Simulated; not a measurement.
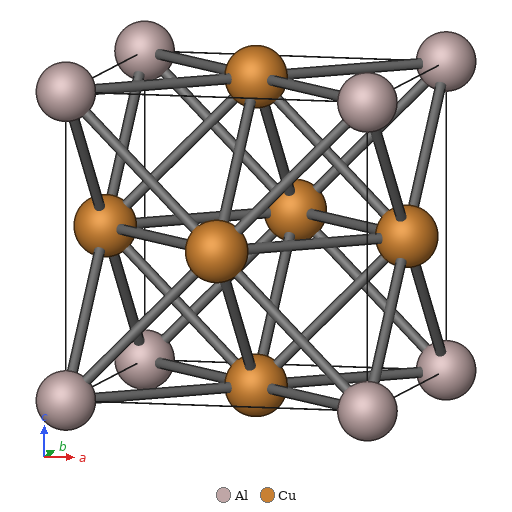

System: AlCu₃, space group Pm-3m (No. 221). The picture shows the cell.

The given structure:
```yaml
crystal:
  lattice:
    - [3.63187, 0.00000, 0.00000]
    - [0.00000, 3.63187, 0.00000]
    - [0.00000, 0.00000, 3.63187]
  atoms:
    - { symbol: Al, position: [0.00000, 0.00000, 0.00000] }
    - { symbol: Cu, position: [0.50000, 0.50000, 0.00000] }
    - { symbol: Cu, position: [0.50000, 0.00000, 0.50000] }
    - { symbol: Cu, position: [0.00000, 0.50000, 0.50000] }
```

Computed with an electronic-structure code: one atom of a crystal moved over a plane, all else fixed, by plane-wave density functional theory with PAW datasets, free energies less that of the undisturbed cell. Level: PBEsol, no spin polarisation.

- wave cutoff: 420 eV
- k mesh: 14×14×14
- occupations: Gaussian
- smearing width: 0.15 eV
- k shift: (0, 0, 0) (mesh steps)
- start: relaxed
- moved atom: 2
- direction 1: (1, 0, 0) (Cartesian unit vector)
- direction 2: (0, 0, 1) (Cartesian unit vector)

Describe the result: the map of the energy change over displacement d2 and displacement d1. The grid: displacement d2 −0.6, −0.3, 0, 0.3, 0.6 Å; displacement d1 −0.6, −0.3, 0, 0.3, 0.6 Å.

At the origin the energy is lower than all eight neighbouring grid points, so a minimum lies at or close to the given structure. The energy change is least, 0.00 eV/cell, at displacement d2 of 0 Å and displacement d1 of 0 Å, and largest, 4.61 eV/cell, at displacement d2 of −0.6 Å and displacement d1 of −0.6 Å (and at equivalent points).

Energy change (eV/cell); rows displacement d1 (Å), columns displacement d2 (Å):
```csv
,-0.6,-0.3,0,0.3,0.6
-0.6,4.61,2.05,1.35,2.05,4.61
-0.3,2.04,0.70,0.31,0.70,2.04
0,1.35,0.31,0.00,0.31,1.35
0.3,2.04,0.70,0.31,0.70,2.04
0.6,4.61,2.05,1.35,2.05,4.61
```

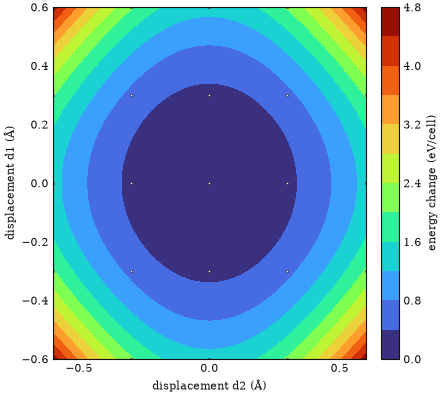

Caveats: atoms far too close at some points of the scan.

Timing: 9 of the runs behind this (PBEsol single point; inputs of 4 atoms) took 9.6 to 36 s of wall time each (median 32 s), on 1 to 2 threads of Intel Xeon 6975P-C (Granite Rapids) or Intel Xeon Platinum 8259CL (Skylake/Cascade Lake). Launch command of the longest: `dft run input.yaml --threads 2 --pin off --max-ram 5120MiB --backend cpu --events-out ev --progress --plain --runs-dir out`. The hosts were shared with other jobs. The program was a development build.
